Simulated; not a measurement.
# Two runs on WSe2

System: WSe2 (6 atoms in the cell).
Method of run 1: DFT PBE+D3(BJ), scalar-relativistic, plane waves, PAW, no spin polarisation.

The structure derives from an entry of the Crystallography Open Database. Text and figures count atoms from 1; the logs count them from 0 in places.

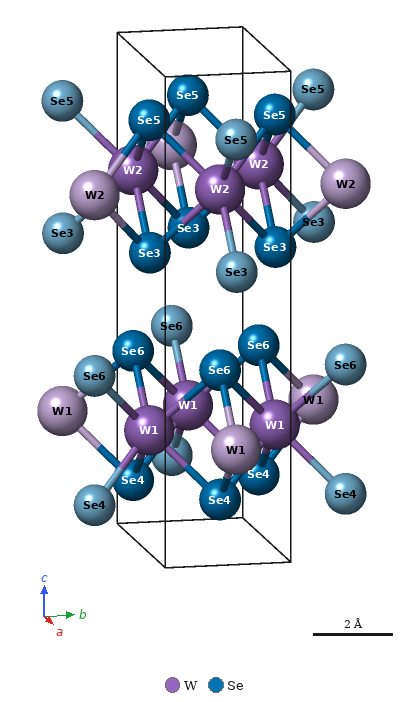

The input geometry (ball-and-stick view of the cell 2 times as large as that of the calculation, set on its symmetry axes, seen slightly off an axis; neighbours outside the cell are drawn fainter; atoms are numbered from 1 in the order of the input). Near neighbours in the crystal (not all of them lie inside the picture): W has 6 Se at 2.53 to 2.63 Å; Se has 3 W at 2.53 to 2.63 Å.

**Input file, run 1**
```yaml
crystal:
  lattice:
    - [3.2790275592, 0.0, 0.0]
    - [-1.6395137796, 2.839721166, 0.0]
    - [0.0, 0.0, 12.7886113051]
  atoms:
    - { symbol: W, position: [0.3333333333, 0.6666666667, 0.25] }
    - { symbol: W, position: [0.6666666667, 0.3333333333, 0.75] }
    - { symbol: Se, position: [0.3596422783, 0.6798211391, 0.6130935437] }
    - { symbol: Se, position: [0.6666666667, 0.3333333333, 0.1182912222] }
    - { symbol: Se, position: [0.3333333333, 0.6666666667, 0.8817087778] }
    - { symbol: Se, position: [0.6666666667, 0.3333333333, 0.3817087778] }
basis:
  ecutwfc: 420
kpoints:
  mp_grid: { grid: [12, 12, 2] }
hamiltonian:
  xc: pbe
  dispersion: d3bj
scf:
  occupations: { method: gaussian, width: 0.05 }
output:
  forces: true
  stress: true
  eigenvalues: true
```

Command:
```bash
dft run input.yaml --threads 1 --pin off --max-ram 2560MiB --backend cpu --events-out ev --progress --plain --runs-dir out
```

Hardware: 1 thread of Arm Neoverse V1, 24 GiB of memory available, shared host.

**Output, shortened to warnings, some set-up lines, iterations and results (run 1)**
```
Basis set: ecut = 420 eV, 2347 PW (Γ), exchange–correlation on 48×48×180 points (8 copies of the dense FFT grid, shifted against one another)
Symmetry: 2 space group operations
k-points: 86 of 288 (time reversal used)
Initial density: superposition of atomic densities (neutral atoms: chi_scale 0, normalization atom), corrected by the library's trained network
[...]
SCF iter   1: F=—  HF=-42651.944244 eV  |F-HF|=—  |Δ(HF+E_count)|=         —  Δρ=4.47e-3  dr2=1.02e-2  ethr=1.77e-3  ⟨swp⟩=6.1  Hψ=17202  notcnv=0  defer=3
SCF iter   2: F=—  HF=-42651.952400 eV  |F-HF|=—  |Δ(HF+E_count)|=   8.16e-3  Δρ=2.58e-3  dr2=2.19e-3  ethr=1.11e-5  ⟨swp⟩=2.0  Hψ=7330  notcnv=0  defer=33
SCF iter   3: F=—  HF=-42651.955947 eV  |F-HF|=—  |Δ(HF+E_count)|=   3.55e-3  Δρ=1.01e-3  dr2=6.66e-4  ethr=2.38e-6  ⟨swp⟩=2.0  Hψ=6074  notcnv=0  defer=8
SCF iter   4: F=—  HF=-42651.956529 eV  |F-HF|=—  |Δ(HF+E_count)|=   5.82e-4  Δρ=8.42e-5  dr2=1.35e-5  ethr=7.23e-7  ⟨swp⟩=2.4  Hψ=6940  notcnv=0  defer=8
SCF iter   5: F=—  HF=-42651.956553 eV  |F-HF|=—  |Δ(HF+E_count)|=   2.39e-5  Δρ=4.32e-5  dr2=3.80e-6  ethr=1.46e-8  ⟨swp⟩=2.0  Hψ=8385  notcnv=0  defer=8
SCF iter   6: F=—  HF=-42651.956554 eV  |F-HF|=—  |Δ(HF+E_count)|=   1.32e-6  Δρ=1.90e-5  dr2=1.02e-6  ethr=4.13e-9  ⟨swp⟩=2.0  Hψ=5820  notcnv=0  defer=8
SCF iter   7: F=-42651.956554 eV  HF=-42651.956554 eV  |F-HF|=6.10e-9  |Δ(HF+E_count)|=   1.28e-7  Δρ=6.46e-6  dr2=7.73e-8  ethr=1.09e-10  ⟨swp⟩=6.7  Hψ=22246  notcnv=0
SCF 1 converged in 7 iterations: F = -42651.956554 eV  dr2 = 7.73e-8
SCF converged after 7 iterations
Free energy (F): -42651.956554 eV
Harris-Foulkes:  -42651.956554 eV  (|F-HF|=6.10e-9)
Internal energy: -42651.956554 eV  (E = F + TS)
E sigma→0 (E₀):  -42651.956554 eV
Fermi energy:    13.748460 eV
--- Per-component energies (eV) ---
  E_band       = -1647.912705
  E_kinetic    = 1378.375019
  E_local      = -10983.000355  (includes V_loc(G=0)·N_el)
  E_nonlocal   = -2379.601554
  E_hartree    = 5292.919876
  E_xc         = -952.920362
  E_vxc        = -873.433658  (∫ρ·V_xc dr)
  E_paw        = -24771.179366  (= ΣΔE_a)
  E_vpaw       = 623.898459  (= ΣTr[D̂ρ^β])
  E_aug_tail   = -0.002516  (compensation charges beyond the density's cutoff)
  E_ewald      = -10233.693224
  E_disp       = -2.854071  (pairwise vdW)
  E_smearing   = -0.000000  (= −TS)
  E_closure    = -0.000000  (closes the sum)
  Σ components = -42651.956554   (vs F -42651.956554, Δ=0.00e0)
--- Forces (eV/Å), atoms counted from 1 ---
  atom   1  W      0.00424805     0.00245261    -0.00158928
  atom   2  W      0.48730007     0.28134283    -0.82452787
  atom   3  Se    -0.47004988    -0.27138343     0.95496172
  atom   4  Se    -0.00142113    -0.00082049    -0.00005971
  atom   5  Se    -0.02637147    -0.01522557    -0.09426458
  atom   6  Se     0.00629306     0.00363330    -0.03451779
  max |Σ_I F_I| component: 2.48e-6 eV/Å
--- Stress (GPa, compression-positive) ---
       -0.949788      -0.218792       0.970989
       -0.218792      -0.697149       0.560601
        0.970989       0.560601      -2.205629
  P = ⅓ Tr σ = -1.2842 GPa (-12.842 kbar)
```

For run 2 the input was changed thus:
```diff
-  mp_grid: { grid: [12, 12, 2] }
+  mp_grid: { grid: [12, 12, 2], shift: [0.5, 0.5, 0.5] }
+  n_extra_bands: 8
```

How does run 2 compare with run 1?

The free energy of run 2 is 0.16 meV per atom lower, which comes mainly from the change of mesh; a solver setting shouldn't move a converged energy. The gap on the mesh goes from 0.86 to 1.06 eV. The number of SCF iterations is the same. The irreducible k-points go from 86 to 144. On the same kind of shared host run 2 took about 1.6 times as long.

**Output, shortened to warnings, some set-up lines, iterations and results (run 2)**
```
Warning: crystal.symmetry: narrowed to the stabiliser of the k-point mesh — unitary ops 2 → 1; excluded 1 operation that carries a point of the 12×12×2 mesh (shift [0.5, 0.5, 0.5]) off the mesh (the run samples exactly the mesh kpoints.mp_grid names, as under crystal.symmetry.detect: false, and its converged state has the mesh's symmetry, not the crystal's; ε∞, the Born charges and the force …
Basis set: ecut = 420 eV, 2347 PW (Γ), exchange–correlation on 48×48×180 points (8 copies of the dense FFT grid, shifted against one another)
Symmetry: 1 space group operations
k-points: 144 of 288 (time reversal used)
Initial density: superposition of atomic densities (neutral atoms: chi_scale 0, normalization atom), corrected by the library's trained network
[...]
SCF iter   1: F=—  HF=-42651.945148 eV  |F-HF|=—  |Δ(HF+E_count)|=         —  Δρ=4.47e-3  dr2=1.00e-2  ethr=1.77e-3  ⟨swp⟩=6.4  Hψ=27818  notcnv=0
SCF iter   2: F=—  HF=-42651.953319 eV  |F-HF|=—  |Δ(HF+E_count)|=   8.17e-3  Δρ=2.58e-3  dr2=2.17e-3  ethr=1.09e-5  ⟨swp⟩=2.0  Hψ=11906  notcnv=0  defer=8
SCF iter   3: F=—  HF=-42651.957053 eV  |F-HF|=—  |Δ(HF+E_count)|=   3.73e-3  Δρ=9.06e-4  dr2=6.83e-4  ethr=2.36e-6  ⟨swp⟩=2.0  Hψ=9964  notcnv=0  defer=8
SCF iter   4: F=—  HF=-42651.957468 eV  |F-HF|=—  |Δ(HF+E_count)|=   4.15e-4  Δρ=8.63e-5  dr2=1.27e-5  ethr=7.43e-7  ⟨swp⟩=2.7  Hψ=12996  notcnv=0  defer=8
SCF iter   5: F=—  HF=-42651.957493 eV  |F-HF|=—  |Δ(HF+E_count)|=   2.58e-5  Δρ=4.33e-5  dr2=3.42e-6  ethr=1.38e-8  ⟨swp⟩=2.0  Hψ=13792  notcnv=0  defer=8
SCF iter   6: F=—  HF=-42651.957495 eV  |F-HF|=—  |Δ(HF+E_count)|=   1.39e-6  Δρ=2.03e-5  dr2=1.58e-6  ethr=3.72e-9  ⟨swp⟩=2.0  Hψ=9663  notcnv=0  defer=8
SCF iter   7: F=-42651.957495 eV  HF=-42651.957495 eV  |F-HF|=5.08e-9  |Δ(HF+E_count)|=   2.58e-8  Δρ=6.18e-6  dr2=7.27e-8  ethr=1.09e-10  ⟨swp⟩=7.3  Hψ=37970  notcnv=0
SCF 1 converged in 7 iterations: F = -42651.957495 eV  dr2 = 7.27e-8
SCF converged after 7 iterations
Free energy (F): -42651.957495 eV
Harris-Foulkes:  -42651.957495 eV  (|F-HF|=5.08e-9)
Internal energy: -42651.957495 eV  (E = F + TS)
E sigma→0 (E₀):  -42651.957495 eV
Fermi energy:    13.770644 eV
--- Per-component energies (eV) ---
  E_band       = -1647.937551
  E_kinetic    = 1378.365968
  E_local      = -10982.977092  (includes V_loc(G=0)·N_el)
  E_nonlocal   = -2379.598051
  E_hartree    = 5292.900422
  E_xc         = -952.917702
  E_vxc        = -873.430307  (∫ρ·V_xc dr)
  E_paw        = -24771.181229  (= ΣΔE_a)
  E_vpaw       = 623.892807  (= ΣTr[D̂ρ^β])
  E_aug_tail   = -0.002516  (compensation charges beyond the density's cutoff)
  E_ewald      = -10233.693224
  E_disp       = -2.854071  (pairwise vdW)
  E_smearing   = -0.000000  (= −TS)
  E_closure    = -0.000000  (closes the sum)
  Σ components = -42651.957495   (vs F -42651.957495, Δ=0.00e0)
--- Forces (eV/Å), atoms counted from 1 ---
  atom   1  W      0.00434234     0.00254046    -0.00154886
  atom   2  W      0.48734676     0.28133958    -0.82405310
  atom   3  Se    -0.47023784    -0.27147762     0.95360588
  atom   4  Se    -0.00167011    -0.00098164    -0.00110853
  atom   5  Se    -0.02621718    -0.01511899    -0.09338841
  atom   6  Se     0.00643587     0.00369803    -0.03350489
  max |Σ_I F_I| component: 2.09e-6 eV/Å
--- Stress (GPa, compression-positive) ---
       -0.949998      -0.218424       0.971532
       -0.218424      -0.697108       0.560919
        0.971532       0.560919      -2.224088
  P = ⅓ Tr σ = -1.2904 GPa (-12.904 kbar)
```

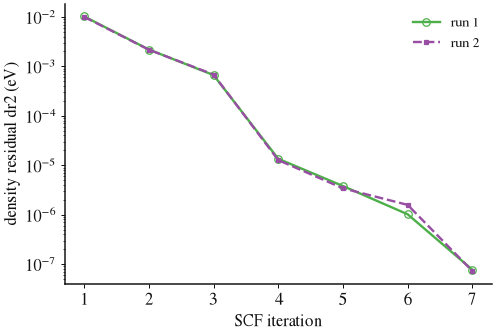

Convergence of the two runs: density residual dr2 against the SCF iteration. Run 1 takes 7 iterations in all, and run 2 takes 7.

**The two runs side by side**

```csv
quantity,run 1,run 2
outcome,converged,converged
free energy per atom (eV),−7108.6594,−7108.6596
gap on the mesh (eV),0.86,1.06
pressure (GPa),−1.28,−1.29
largest force (eV/Å),1.098,1.097
SCF iterations,7,7
irreducible k-points,86,144
plane waves at Γ,2347,2347
wall time (shared host),53 s,82 s
```

For both runs: Spin–orbit coupling is left out, which matters for W. For run 2: Warnings: the k-point mesh lowers the symmetry that the run can use.
